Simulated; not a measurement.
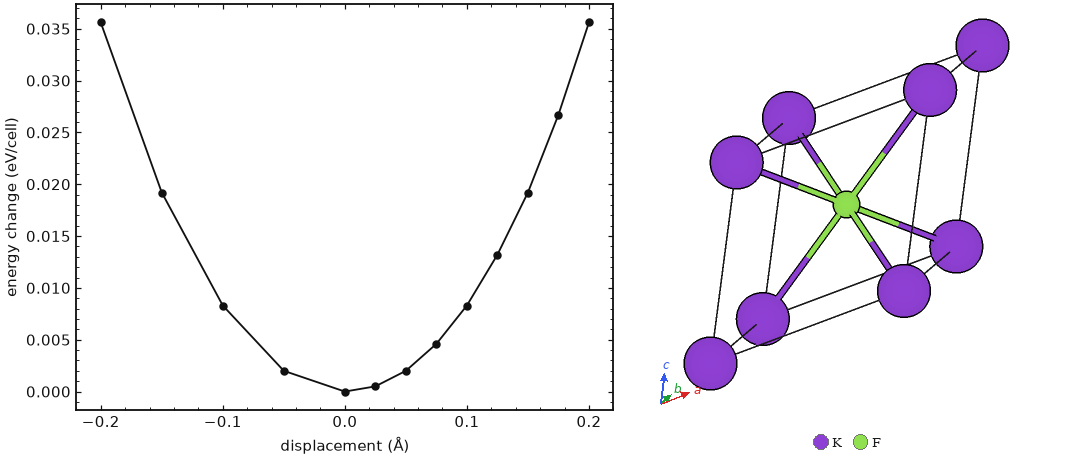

Plotted: energy change against displacement for KF, space group Fm-3m (No. 225). The cell is drawn beside the plot.

The given structure:
```xyz
2
Lattice="0.0000 2.6735 2.6735 2.6735 0.0000 2.6735 2.6735 2.6735 0.0000" Properties=species:S:1:pos:R:3 pbc="T T T"
K     0.0000    0.0000    0.0000
F     2.6735    2.6735    2.6735
```

Computed with an electronic-structure code: all atoms of one element of a crystal moved along a line, all else fixed, by plane-wave density functional theory with PAW datasets, free energies less that of the undisturbed cell; scalar-relativistic. Level: r2SCAN, no spin polarisation.

- wave cutoff: 500 eV
- k mesh: 8×8×8
- occupations: Gaussian
- smearing width: 0.05 eV
- k shift: (0, 0, 0) (mesh steps)
- start: as given
- moved element: K
- direction: (1, 0, 0) (Cartesian unit vector)

The points at displacement −0.15, −0.05, 0.1 and 0.2 follow from computed ones by symmetry.

Where is the energy change lowest, and are there other minima?

The lowest computed point is at displacement 0.000 Å (0.0000 eV/cell), and no other minimum shows.

What does the calculation give for the harmonic force constant k (E = k x²/2 near the start)?

1.62 eV/Å².

Caveats: reference crystal is not relaxed.

Time and hardware: 9 of the runs behind this (r2SCAN single point; inputs of 2 atoms) needed 2.5 to 8 s of wall time each (median 6.2 s), on one thread of Arm Neoverse V1. Launch command: `dft run input.yaml --threads 1 --pin off --max-ram 2560MiB --backend cpu --events-out ev --progress --plain --runs-dir out`. The hosts were shared, and the program was a development build.
